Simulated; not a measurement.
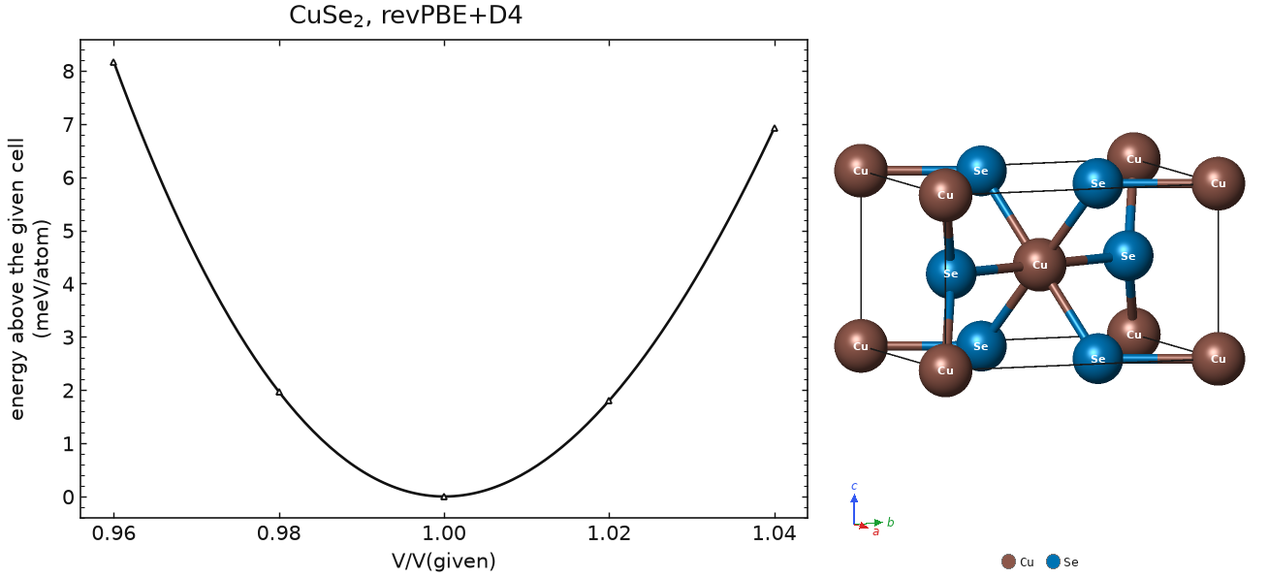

Plotted: energy above the given cell against V/V(given) for CuSe₂, space group Pnnm (No. 58). The conventional cell is drawn beside the plot.

The given structure:
```
Cu Se
1.0
     4.96057    0.00000    0.00000
     0.00000    6.12684    0.00000
     0.00000    0.00000    3.69711
Cu Se
2 4
Direct
  0.00000 0.00000 0.00000
  0.50000 0.50000 0.50000
  0.18857 0.38265 0.00000
  0.81143 0.61735 0.00000
  0.68857 0.11735 0.50000
  0.31143 0.88265 0.50000
```

Calculation: plane-wave density functional theory, PAW datasets, Gaussian smearing 0.05 eV: equation of state, the given zero-pressure cell scaled in volume with shape and atoms relaxed. Level: revPBE with D4, collinear spin. The state reached is without moments.

- exact exchange fraction: 0
- fraction rule: fixed
- exchange screening: 0 1/Å
- wave cutoff: 420 eV
- k mesh: 6×4×6

V(given) is 18.73 Å³/atom.

From this curve and the settings, what does the calculation give for the pressure at the same points?

The pressure falls from 3.63 GPa at V/V(given) 0.96 to −2.83 GPa at 1.04, and changes sign near 1.00.

```tsv
V/V(given)	pressure (GPa)
0.96	3.63
0.98	1.72
1.00	0.01
1.02	-1.50
1.04	-2.83
```

Limits of the calculation: in some of the runs the starting moments died away.

Run times: 5 of the runs behind this (inputs of 6 atoms) needed 46 to 49 s of wall time each (median 48 s), on 4 threads of Arm Neoverse V2. Launch command: `dft run input.yaml --threads 4 --pin off --max-ram 8192MiB --backend cpu --events-out ev --progress --plain --runs-dir out`. The hosts were shared, and the program was a development build.
